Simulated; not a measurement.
# AlN: what the fields show

```
CELL_PARAMETERS angstrom
-3.13021 0.00000 0.00000
0.00000 -5.42168 0.00000
0.07527 0.00000 5.01804
ATOMIC_POSITIONS crystal
Al 0.50081 0.83333 0.49925
Al 0.00081 0.33333 0.49925
Al 0.00081 0.66667 0.99925
Al 0.50081 0.16667 0.99925
N 0.49919 0.83336 0.88075
N 0.99919 0.33336 0.88075
N 0.99919 0.66664 0.38075
N 0.49919 0.16664 0.38075
```

Space group Cc; a cell that goes back to a database of computed crystals (as listed there, or changed since), not necessarily the ambient phase.

Theory: DFT PBE, scalar-relativistic, plane waves, PAW.

Core electrons are frozen (PAW), and the valence fields are smoothed inside the atomic spheres.

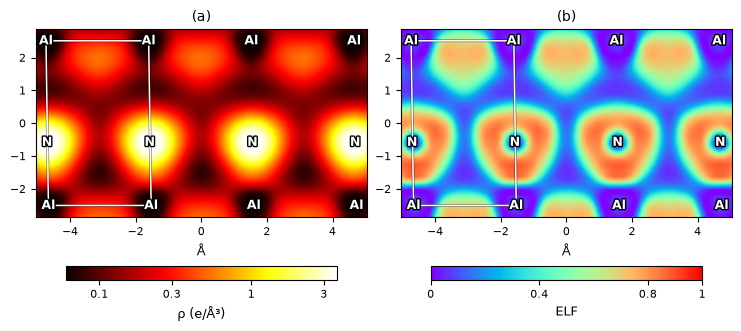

Figure 1. (a) valence pseudo-density; (b) ELF on the (010) plane of the conventional cell.

Interpret the plot.

The plane passes through Al and N nuclei.
Atoms just off the plane (Al, 0.9 Å away and N, 0.9 Å away) can leave unmarked features too.
Al–N (1.91 Å): ρ at the midpoint is about 0.66 e/Å³; the ELF peaks at about 0.90 in the valence shell of N, 0.7 Å from its nucleus, and is about 0.85 at the midpoint.
Between the atoms the lowest density in this plane is 0.08 e/Å³.

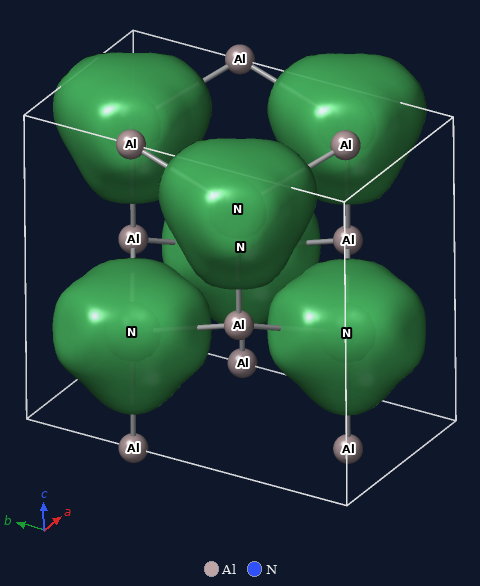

Figure 2. Isosurface of the electron localisation function at 0.65 (green), seen at an oblique angle. Only the valence region is drawn (cores and ρ < 0.01 e/Å³ removed). Sticks mark near contacts.

What do the ELF domains correspond to?

The ELF exceeds this value in four regions on N in which the atom's valence shell and bonds are merged, counted in one cell of 8 atoms. Regions shared between cells count once. Profiles from the grid: Al–N (1.90 Å): the ELF peaks at about 0.90 between the atoms: a shared but strongly polarised pair.

Metal or insulator at this level of theory?

It is gapped, with a Kohn–Sham gap of 4.0 eV on the k-point mesh (the band edges may lie off the mesh, which would make the gap smaller).

Run time: the PBE relaxation behind this (4 atoms in its input) took 24 s of wall time on one thread of Intel Xeon 6975P-C (Granite Rapids), with a peak memory of 0.48 GiB. The command was `dft run input.yaml --threads 1 --pin off --max-ram 2560MiB --backend cpu --events-out ev --progress --plain --runs-dir out`. The host was shared with other jobs. The program was a development build.
